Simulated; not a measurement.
Cell and atoms:

```yaml
crystal:
  lattice:
    - [3.64491, 0.00000, 0.00000]
    - [0.00000, 3.64491, 0.00000]
    - [0.00000, 0.00000, 3.64491]
  atoms:
    - { symbol: Hf, position: [0.00000, 0.00000, 0.00000] }
    - { symbol: Hf, position: [0.50000, 0.50000, 0.50000] }
```

What would you see if this were drawn?

The element is hafnium. It is body-centred cubic, space group Im-3m (No. 229). Type of structure: body-centred cubic (W type). The cell holds two atoms. Hf is linked to eight Hf in a cubic arrangement at 3.16 Å. Some metal-metal contacts may not be counted. The bonds build a three-dimensional framework.

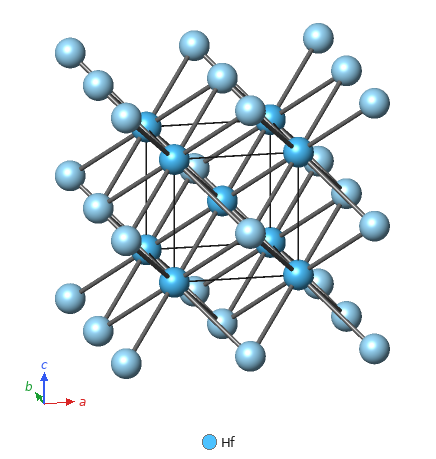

We look at a ball-and-stick model of the crystal slightly off an axis. The wireframe shows the conventional unit cell. Bonded neighbours in the next cells are drawn too, in fainter colours.

Origin of the cell: a structure as deposited in the Crystallography Open Database. The cell was then strained or its atoms displaced on purpose. The program was used for an electronic-structure calculation on it.

At this level of theory the cell isn't at rest (stretched, at -15 GPa), so its distances can differ from those at equilibrium, the more so the softer the solid.

Timing: the LDA single point behind this took 4.4 s (wall time) on one thread (processor not recorded). Command: `dft run input.yaml --threads 1 --pin off --max-ram 1331MiB --backend cpu --events-out ev --progress --plain --runs-dir out`. The program was a development build.
